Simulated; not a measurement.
# TiAl: geometry relaxation (part 1 of 2)

The run: geometry relaxation of TiAl (2 atoms in the cell). Method and program: DFT PBEsol, scalar-relativistic, plane waves, PAW, no spin polarisation.

The structure derives from a Materials Project entry. Figures and captions count atoms from 1; the log counts them from 0 in places.

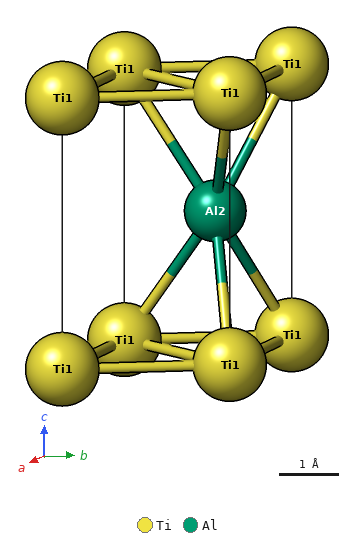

*The structure as given in the input (ball-and-stick view of the cell of the calculation, seen slightly off an axis; atoms are numbered from 1 in the order of the input).*

Near neighbours in the crystal (not all of them lie inside the picture): Ti has 6 Al at 2.87 Å and 6 Ti at 2.87 Å; Al has 6 Al at 2.87 Å and 6 Ti at 2.87 Å.

## Input
```yaml
crystal:
  lattice:
    - [2.8672622327, 0.0, 0.0]
    - [-1.4336311163, 2.4831219328, 0.0]
    - [0.0, 0.0, 4.678083]
  atoms:
    - { symbol: Ti, position: [0.0, 0.0, 0.0] }
    - { symbol: Al, position: [0.33333333, 0.66666667, 0.5] }
basis:
  ecutwfc: 420
kpoints:
  mp_grid: { grid: [18, 18, 10] }
hamiltonian:
  xc: pbesol
scf:
  occupations: { method: gaussian, width: 0.1 }
output:
  forces: true
  stress: true
  eigenvalues: true
  write_density: true
  write_potential: true
  elf: true
  volumetric_format: npy
relax:
  adjacent_minimum: "off"
  f_tol: 0.005
  max_steps: 80
  cell: { stress_tol: 0.05 }
```

Machine: 2 threads of Arm Neoverse V2, 24 GiB of memory available, shared host.

Command:
```bash
dft run input.yaml --threads 2 --pin off --max-ram 5120MiB --backend cpu --events-out ev --progress --plain --runs-dir out
```

## Output
```
Engine: dft, aarch64-unknown-linux-gnu
Pseudopotentials: kind: paw
Pseudopotential: Ti, paw, valence charge 12, recommended cutoff 420 eV (normal), Ti.paw
Pseudopotential: Al, paw, valence charge 3, recommended cutoff 420 eV (normal), Al.paw
Functional definition: PBEsol
  exchange = pbesol_x
  correlation = pbesol_c
Crystal: 2 atoms, lattice volume = 33.307 Å³
Basis set: ecut = 420 eV, 663 PW (Γ), exchange–correlation on 40×40×64 points (8 copies of the dense FFT grid, shifted against one another)
Bands: 12, of which v1, the nominal top of the filled ones, is band 8 counted from 1 (7 counted from 0)
Symmetry: 12 space group operations
Space group: P-6m2 (ITA 187), of the structure as read, at distance tolerance 3.2e-5 Å
k-points: 222 of 3240 (time reversal used)
Non-local potential: Ti, projectors of the file, l = 0: 3, l = 1: 2, l = 2: 3, l = 3: 1
Non-local potential: Al, projectors of the file, l = 0: 2, l = 1: 2, l = 2: 1
PAW form: soft (Blöchl's): semilocal exchange-correlation on the pseudo side does not see the compensation charge
PAW frozen core: Ti, regenerated for the run's functional, and the local potential with it (the file was generated under x = pbe(κ = 0.804, μ = 0.2195149727645171), c = pbe(β = 0.06672455060314922))
PAW frozen core: Al, regenerated for the run's functional, and the local potential with it (the file was generated under x = pbe(κ = 0.804, μ = 0.2195149727645171), c = pbe(β = 0.06672455060314922))
PAW one-centre angular grid: Ti, 590 points (default); XC on 64 Gauss nodes
PAW one-centre angular grid: Al, 110 points (default); XC on 64 Gauss nodes
Initial density: superposition of atomic densities (neutral atoms: chi_scale 0, normalization atom), corrected by the library's trained network
Initial wavefunctions: pseudopotential atomic-orbital guess
Functional: x = pbesol(κ = 0.804, μ = 0.12345679012345678), c = pbesol(β = 0.046)
SCF iter   1: F=—  HF=-2998.954751 eV  |F-HF|=—  |Δ(HF+E_count)|=         —  Δρ=9.00e-3  dr2=3.64e-2  ethr=1.77e-3  ⟨swp⟩=5.0  Hψ=13652  notcnv=0
preconditioner: auto → none  [metal: Δε(μ)=0.001 eV  Ē_g=5.145 eV  σ=0.100 eV  W_gap=0.01  n_scr=2 (ndim 8)  ℏωp=17.0 eV  f_vac=0.000  D(μ)=2.51/eV (n_scr^D=34)  sad-step TF]
SCF iter   2: F=—  HF=-2998.950143 eV  |F-HF|=—  |Δ(HF+E_count)|=   4.61e-3  Δρ=5.38e-3  dr2=1.60e-2  ethr=2.43e-4  ⟨swp⟩=1.7  Hψ=4793  notcnv=0
SCF iter   3: F=—  HF=-2998.947473 eV  |F-HF|=—  |Δ(HF+E_count)|=   2.67e-3  Δρ=1.00e-3  dr2=7.84e-4  ethr=1.07e-4  ⟨swp⟩=2.0  Hψ=3442  notcnv=0
SCF iter   4: F=—  HF=-2998.947270 eV  |F-HF|=—  |Δ(HF+E_count)|=   2.03e-4  Δρ=2.45e-4  dr2=9.20e-6  ethr=5.23e-6  ⟨swp⟩=2.2  Hψ=3524  notcnv=0
SCF iter   5: F=—  HF=-2998.947243 eV  |F-HF|=—  |Δ(HF+E_count)|=   2.71e-5  Δρ=2.99e-5  dr2=3.48e-7  ethr=6.13e-8  ⟨swp⟩=2.1  Hψ=4048  notcnv=0
SCF iter   6: F=-2998.947243 eV  HF=-2998.947243 eV  |F-HF|=6.55e-9  |Δ(HF+E_count)|=   2.30e-8  Δρ=5.26e-6  dr2=1.05e-8  ethr=6.67e-10  ⟨swp⟩=8.4  Hψ=15285  notcnv=0
SCF 1 converged in 6 iterations: F = -2998.947243 eV  dr2 = 1.05e-8
  greatest PAW one-centre occupation: 0.999 electrons in one spin orbital (limit 2), on the Ti atom at site 0 (counted from 0), in its partial waves of l = 0
relax step   1: F+E_penalty+E_count = -2998.94724286 eV  Δ(F+E_penalty+E_count) = +0.000e0 eV  max|allowed force component| = 3.990e-17 eV/Å  Δτ_max = 0.0000 Å  P = -2.873 GPa  Ω = 33.307 Å³  (6 SCF iters, dr2 threshold 1.00e-7 eV, accepted)
Crystal: 2 atoms, lattice volume = 31.794 Å³
Basis set: ecut = 420 eV, 615 PW (Γ), exchange–correlation on 40×40×64 points (8 copies of the dense FFT grid, shifted against one another)
Initial density: handed on by an earlier stage of this run
Initial wavefunctions: those handed on with the density
iter 1 solved again at ethr=1.30e-5 eV; its pass at ethr=3.10e-3 eV (dr2=1.95e-3 eV) is discarded
SCF iter   1: F=—  HF=-2998.951463 eV  |F-HF|=—  |Δ(HF+E_count)|=         —  Δρ=1.77e-3  dr2=1.95e-3  ethr=1.30e-5  ⟨swp⟩=1.0  Hψ=17085  notcnv=0
preconditioner: auto → none  [metal: Δε(μ)=0.007 eV  Ē_g=5.276 eV  σ=0.100 eV  W_gap=0.04  n_scr=2 (ndim 8)  ℏωp=17.4 eV  f_vac=0.000  D(μ)=2.52/eV (n_scr^D=34)]
SCF iter   2: F=—  HF=-2998.950790 eV  |F-HF|=—  |Δ(HF+E_count)|=   6.73e-4  Δρ=7.45e-4  dr2=1.35e-4  ethr=1.30e-5  ⟨swp⟩=2.1  Hψ=3312  notcnv=0
SCF iter   3: F=—  HF=-2998.950702 eV  |F-HF|=—  |Δ(HF+E_count)|=   8.83e-5  Δρ=2.07e-4  dr2=1.33e-5  ethr=9.02e-7  ⟨swp⟩=2.0  Hψ=3484  notcnv=0
SCF iter   4: F=—  HF=-2998.950697 eV  |F-HF|=—  |Δ(HF+E_count)|=   4.81e-6  Δρ=2.57e-5  dr2=1.67e-7  ethr=8.90e-8  ⟨swp⟩=2.0  Hψ=3360  notcnv=0
iter 5 did not close the SCF: its close was put off for the readings that it lacked (scf_convergence_deferred on its scf_iter line)
SCF iter   5: F=-2998.950697 eV  HF=-2998.950697 eV  |F-HF|=6.73e-11  |Δ(HF+E_count)|=   6.83e-8  Δρ=4.51e-6  dr2=4.68e-9  ethr=1.11e-9  ⟨swp⟩=2.1  Hψ=3376  notcnv=0
SCF iter   6: F=-2998.950697 eV  HF=-2998.950697 eV  |F-HF|=5.46e-11  |Δ(HF+E_count)|=  7.39e-10  Δρ=5.11e-7  dr2=4.30e-11  ethr=3.12e-11  ⟨swp⟩=4.1  Hψ=11578  notcnv=0
SCF 2 converged in 6 iterations: F = -2998.950697 eV  dr2 = 4.30e-11
relax step   2: F+E_penalty+E_count = -2998.95069692 eV  Δ(F+E_penalty+E_count) = -3.454e-3 eV  max|allowed force component| = 4.886e-17 eV/Å  Δτ_max = 0.0000 Å  P = +2.459 GPa  Ω = 31.794 Å³  energy of the carried Pulay correction = +3.352e-4 eV  (6 SCF iters, dr2 threshold 2.00e-7 eV, accepted)
Crystal: 2 atoms, lattice volume = 32.475 Å³
Basis set: ecut = 420 eV, 627 PW (Γ), exchange–correlation on 40×40×64 points (8 copies of the dense FFT grid, shifted against one another)
iter 1 solved again at ethr=3.15e-6 eV; its pass at ethr=3.10e-3 eV (dr2=4.72e-4 eV) is discarded
SCF iter   1: F=—  HF=-2998.955994 eV  |F-HF|=—  |Δ(HF+E_count)|=         —  Δρ=8.22e-4  dr2=4.39e-4  ethr=3.15e-6  ⟨swp⟩=2.0  Hψ=17520  notcnv=0
preconditioner: auto → none  [metal: Δε(μ)=0.001 eV  Ē_g=5.184 eV  σ=0.100 eV  W_gap=0.00  n_scr=2 (ndim 8)  ℏωp=17.2 eV  f_vac=0.000  D(μ)=2.53/eV (n_scr^D=34)]
SCF iter   2: F=—  HF=-2998.955848 eV  |F-HF|=—  |Δ(HF+E_count)|=   1.46e-4  Δρ=3.49e-4  dr2=3.06e-5  ethr=2.93e-6  ⟨swp⟩=2.0  Hψ=3301  notcnv=0
SCF iter   3: F=—  HF=-2998.955804 eV  |F-HF|=—  |Δ(HF+E_count)|=   4.39e-5  Δρ=9.81e-5  dr2=3.22e-6  ethr=2.04e-7  ⟨swp⟩=2.2  Hψ=3793  notcnv=0
iter 4 did not close the SCF: its close was put off for the readings that it lacked (scf_convergence_deferred on its scf_iter line)
SCF iter   4: F=-2998.955803 eV  HF=-2998.955803 eV  |F-HF|=8.86e-10  |Δ(HF+E_count)|=   1.12e-6  Δρ=1.24e-5  dr2=4.36e-8  ethr=2.15e-8  ⟨swp⟩=2.0  Hψ=3367  notcnv=0
iter 5 did not close the SCF: its close was put off for the readings that it lacked (scf_convergence_deferred on its scf_iter line)
SCF iter   5: F=-2998.955803 eV  HF=-2998.955803 eV  |F-HF|=2.41e-11  |Δ(HF+E_count)|=   1.44e-8  Δρ=2.18e-6  dr2=1.15e-9  ethr=2.91e-10  ⟨swp⟩=2.1  Hψ=3326  notcnv=0
SCF iter   6: F=-2998.955803 eV  HF=-2998.955803 eV  |F-HF|=1.55e-11  |Δ(HF+E_count)|=  1.61e-10  Δρ=2.72e-7  dr2=1.28e-11  ethr=7.63e-12  ⟨swp⟩=3.6  Hψ=10661  notcnv=0
SCF 3 converged in 6 iterations: F = -2998.955803 eV  dr2 = 1.28e-11
relax step   3: F+E_penalty+E_count = -2998.95580289 eV  Δ(F+E_penalty+E_count) = -5.106e-3 eV  max|allowed force component| = 2.660e-17 eV/Å  Δτ_max = 0.0000 Å  P = -0.097 GPa  Ω = 32.475 Å³  energy of the carried Pulay correction = +1.825e-4 eV  (6 SCF iters, dr2 threshold 2.00e-7 eV, accepted)
Crystal: 2 atoms, lattice volume = 32.448 Å³
iter 1 solved again at ethr=4.09e-9 eV; its pass at ethr=3.10e-3 eV (dr2=6.14e-7 eV) is discarded
SCF iter   1: F=—  HF=-2998.955849 eV  |F-HF|=—  |Δ(HF+E_count)|=         —  Δρ=3.53e-5  dr2=6.19e-7  ethr=4.09e-9  ⟨swp⟩=2.0  Hψ=16583  notcnv=0
preconditioner: auto → none  [metal: Δε(μ)=0.001 eV  Ē_g=5.188 eV  σ=0.100 eV  W_gap=0.01  n_scr=2 (ndim 8)  ℏωp=17.2 eV  f_vac=0.000  D(μ)=2.53/eV (n_scr^D=34)]
SCF iter   2: F=—  HF=-2998.955818 eV  |F-HF|=—  |Δ(HF+E_count)|=   3.05e-5  Δρ=1.41e-5  dr2=5.20e-8  ethr=4.09e-9  ⟨swp⟩=2.1  Hψ=3399  notcnv=0
iter 3 did not close the SCF: its close was put off for the readings that it lacked (scf_convergence_deferred on its scf_iter line)
SCF iter   3: F=-2998.955818 eV  HF=-2998.955818 eV  |F-HF|=3.41e-9  |Δ(HF+E_count)|=   2.19e-8  Δρ=3.92e-6  dr2=5.14e-9  ethr=3.47e-10  ⟨swp⟩=2.0  Hψ=3797  notcnv=0
iter 4 did not close the SCF: its close was put off for the readings that it lacked (scf_convergence_deferred on its scf_iter line)
SCF iter   4: F=-2998.955818 eV  HF=-2998.955818 eV  |F-HF|=5.91e-12  |Δ(HF+E_count)|=   1.92e-9  Δρ=5.70e-7  dr2=7.90e-11  ethr=3.42e-11  ⟨swp⟩=2.0  Hψ=3374  notcnv=0
iter 5 did not close the SCF: its close was put off for the readings that it lacked (scf_convergence_deferred on its scf_iter line)
SCF iter   5: F=-2998.955818 eV  HF=-2998.955818 eV  |F-HF|=4.55e-13  |Δ(HF+E_count)|=  1.82e-11  Δρ=1.06e-7  dr2=2.76e-12  ethr=1.00e-12  ⟨swp⟩=1.5  Hψ=3129  notcnv=0
SCF iter   6: F=-2998.955818 eV  HF=-2998.955818 eV  |F-HF|=0.00e0  |Δ(HF+E_count)|=  4.55e-13  Δρ=1.09e-8  dr2=2.26e-14  ethr=1.00e-12  ⟨swp⟩=3.0  Hψ=8966  notcnv=0
SCF 4 converged in 6 iterations: F = -2998.955818 eV  dr2 = 2.26e-14
relax step   4: F+E_penalty+E_count = -2998.95581832 eV  Δ(F+E_penalty+E_count) = -1.543e-5 eV  max|allowed force component| = 3.354e-17 eV/Å  Δτ_max = 0.0000 Å  P = -0.002 GPa  Ω = 32.448 Å³  energy of the carried Pulay correction = +1.883e-4 eV  (6 SCF iters, accepted)
Initial wavefunctions: pseudopotential atomic-orbital guess (no wavefunctions were taken with the density)
iter 1 solved again at ethr=1.21e-8 eV; its pass at ethr=3.10e-3 eV (dr2=1.82e-6 eV) is discarded
SCF iter   1: F=—  HF=-2998.955689 eV  |F-HF|=—  |Δ(HF+E_count)|=         —  Δρ=1.75e-5  dr2=1.35e-8  ethr=1.21e-8  ⟨swp⟩=2.9  Hψ=21089  notcnv=0
SCF iter   2: F=—  HF=-2998.955659 eV  |F-HF|=—  |Δ(HF+E_count)|=   3.04e-5  Δρ=8.69e-6  dr2=2.83e-9  ethr=9.01e-11  ⟨swp⟩=2.0  Hψ=3506  notcnv=0
SCF iter   3: F=—  HF=-2998.955659 eV  |F-HF|=—  |Δ(HF+E_count)|=   5.33e-9  Δρ=1.58e-6  dr2=4.14e-10  ethr=1.88e-11  ⟨swp⟩=2.9  Hψ=4387  notcnv=0
SCF iter   4: F=—  HF=-2998.955659 eV  |F-HF|=—  |Δ(HF+E_count)|=  5.96e-11  Δρ=3.65e-7  dr2=2.20e-11  ethr=2.76e-12  ⟨swp⟩=2.0  Hψ=3389  notcnv=0
iter 5 did not close the SCF: its close was put off for the readings that it lacked (scf_convergence_deferred on its scf_iter line)
SCF iter   5: F=-2998.955659 eV  HF=-2998.955659 eV  |F-HF|=1.36e-12  |Δ(HF+E_count)|=  3.64e-12  Δρ=1.32e-7  dr2=2.27e-12  ethr=1.00e-12  ⟨swp⟩=1.0  Hψ=2664  notcnv=0
iter 6 did not close the SCF: its close was put off for the readings that it lacked (scf_convergence_deferred on its scf_iter line)
SCF iter   6: F=-2998.955659 eV  HF=-2998.955659 eV  |F-HF|=1.36e-12  |Δ(HF+E_count)|=  4.55e-13  Δρ=1.22e-8  dr2=1.84e-14  ethr=1.00e-12  ⟨swp⟩=1.0  Hψ=2664  notcnv=0
iter 7 did not close the SCF: its close was put off for the readings that it lacked (scf_convergence_deferred on its scf_iter line)
SCF iter   7: F=-2998.955659 eV  HF=-2998.955659 eV  |F-HF|=0.00e0  |Δ(HF+E_count)|=  9.09e-13  Δρ=1.25e-9  dr2=2.69e-16  ethr=1.00e-12  ⟨swp⟩=1.0  Hψ=2664  notcnv=0
iter 8 did not close the SCF: its close was put off for the readings that it lacked (scf_convergence_deferred on its scf_iter line)
SCF iter   8: F=-2998.955659 eV  HF=-2998.955659 eV  |F-HF|=4.55e-13  |Δ(HF+E_count)|=  4.55e-13  Δρ=1.79e-10  dr2=6.79e-18  ethr=1.00e-12  ⟨swp⟩=1.0  Hψ=2664  notcnv=0
SCF iter   9: F=-2998.955659 eV  HF=-2998.955659 eV  |F-HF|=1.82e-12  |Δ(HF+E_count)|=  4.55e-13  Δρ=1.60e-11  dr2=6.50e-20  ethr=1.00e-12  ⟨swp⟩=1.0  Hψ=6217  notcnv=0
SCF 5 converged in 9 iterations: F = -2998.955659 eV  dr2 = 6.50e-20
relax step   5: F+E_penalty+E_count = -2998.95565878 eV  Δ(F+E_penalty+E_count) = +1.595e-4 eV  max|allowed force component| = 4.742e-17 eV/Å  Δτ_max = 0.0000 Å  P = -0.011 GPa  Ω = 32.448 Å³  stress off target by 1.82e-2 GPa  SCF on the basis re-selected at this cell (its energy is not comparable with the rows above)  (9 SCF iters)
```

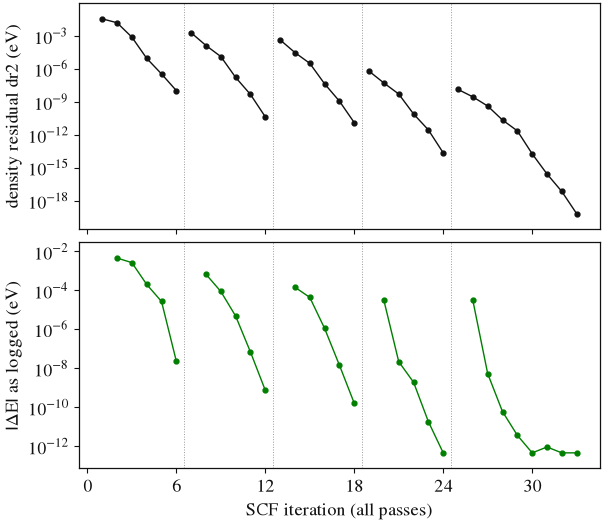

*Convergence of the self-consistent field: density residual dr2 and size of the energy change against the SCF iteration. The dotted lines part the SCF passes of the relaxation: geometry steps, rejected trials and re-solves on a re-selected basis.*

The 5 passes take 6 to 9 iterations each, 33 in all.
